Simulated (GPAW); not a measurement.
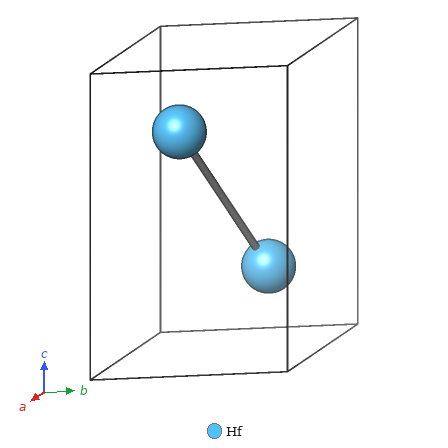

System: Hf, space group P6_3/mmc (No. 194). The picture shows the conventional cell.

Structure:
```cif
data_structure
_symmetry_space_group_name_H-M 'P 1'
_symmetry_Int_Tables_number 1
_cell_length_a 3.1967
_cell_length_b 3.1967
_cell_length_c 5.0578
_cell_angle_alpha 90.000
_cell_angle_beta 90.000
_cell_angle_gamma 120.000
_cell_volume 44.76
loop_
_atom_site_label
_atom_site_type_symbol
_atom_site_fract_x
_atom_site_fract_y
_atom_site_fract_z
_atom_site_occupancy
Hf1 Hf 0.66667 0.33333 0.75000 1
Hf2 Hf 0.33333 0.66667 0.25000 1
```

Calculation (GPAW 26.7.0): PAW DFT in plane waves, on a grid or in atomic orbitals, no spin polarisation; energies at scaled volumes of the given cell, shape and fractions fixed, counted from the fit's minimum, third-order Birch-Murnaghan fit. Level: PBEsol.

- k mesh: 10×10×5
- occupations: Fermi–Dirac
- smearing width: 0.05 eV
- potentials: PAW data sets made by gpaw setup for the functional
- wave cutoff: 600 eV
- program settings: basis pw

Predict the energy and pressure against volume. The volume takes the values 21.04, 21.49, 21.93, 22.38, 22.83, 23.28, 23.72 Å³/atom.

A third-order Birch–Murnaghan fit gives V0 = 21.66 Å³/atom, B0 = 115 GPa and B′ = 3.5. The energy is 6.79 meV/atom at volume 21.04 Å³/atom and 61.20 meV/atom at 23.72 Å³/atom; the lowest computed point is at volume 21.49 Å³/atom (0.54 meV/atom). The pressure falls from 3.54 GPa at volume 21.04 Å³/atom to −8.89 GPa at 23.72 Å³/atom, and changes sign near 21.67 Å³/atom.

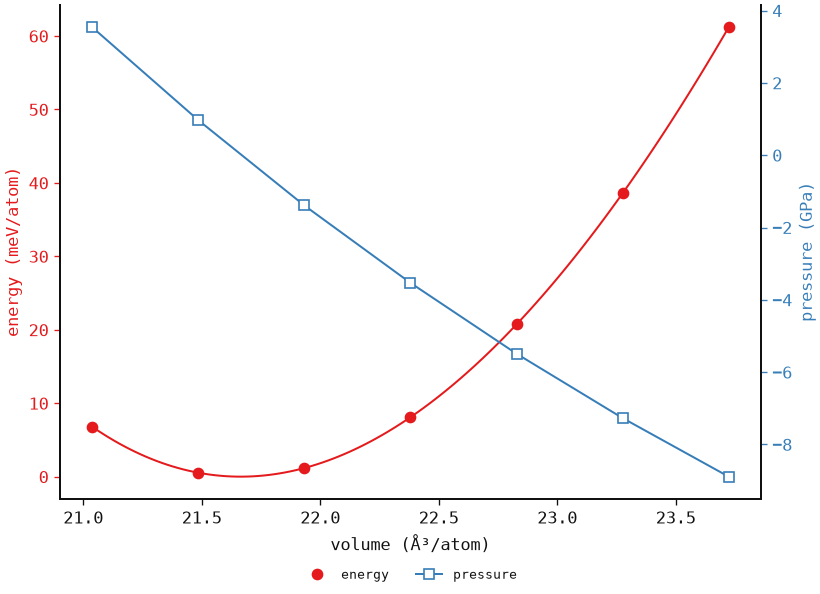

Note: the atomic fractions, and in a volume scan the shape, are frozen while scaling, which makes layered, chain and framework solids too stiff.

Cost: the PBEsol equation of state behind this (2 atoms in its input) took 2.8 min of wall time on one thread of Intel Xeon Platinum 8375C (Ice Lake). The host was shared with other jobs.
